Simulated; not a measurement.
Here is a crystal structure:

```xyz
7
Lattice="4.2161 0.0000 0.0000 0.0000 4.2161 0.0000 0.0000 0.0000 4.2161" Properties=species:S:1:pos:R:3 pbc="T T T"
W     0.0000    2.1081    0.0000
W     0.0000    0.0000    2.1081
W     2.1081    0.0000    0.0000
N     0.0000    0.0000    0.0000
N     2.1081    2.1081    0.0000
N     0.0000    2.1081    2.1081
N     2.1081    0.0000    2.1081
```

### What does this file describe?

Formula: W3N4. Space group: Pm-3m (No. 221). Lattice: primitive cubic. Counting shared atoms by their share gives 3 W, 4 N, or 7 atoms. About every W there are six N in an octahedral arrangement at 2.11 Å. N takes two kinds of site: 1a with six W in an octahedral arrangement at 2.11 Å; 3c with four W in a square planar arrangement at 2.11 Å. Some metal-metal contacts may not be counted. The bonds build a three-dimensional framework.

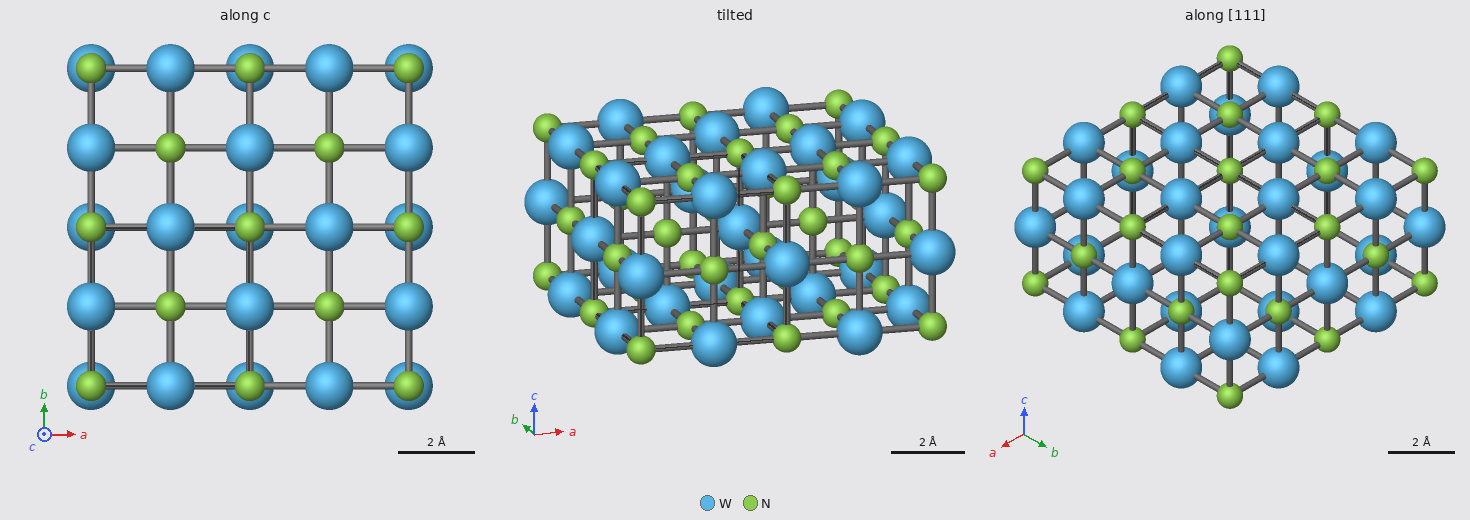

Ball-and-stick drawing of the structure, looking along the c axis, slightly off an axis and along [111]. A 2×2×1 array of cells is drawn; the conventional unit cell has the solid edges.

The structure comes from a structure based on an entry of the Crystallography Open Database. Earlier steps of the study, as a rule a relaxation of our own, may have changed the cell and positions, so they can lie some per cent off the listed ones. An electronic-structure calculation with the program was run on it.

Timing: a run of the PBE single point behind this (7 atoms in its input) needed 3 s (wall time) on 2 threads of AMD EPYC 7R43 (Zen 3), with a peak memory of 0.43 GiB. Launch command: `dft run input.yaml --threads 2 --pin off --max-ram 5120MiB --backend cpu --events-out ev --progress --plain --runs-dir out`. The host was shared, and the program was a development build.
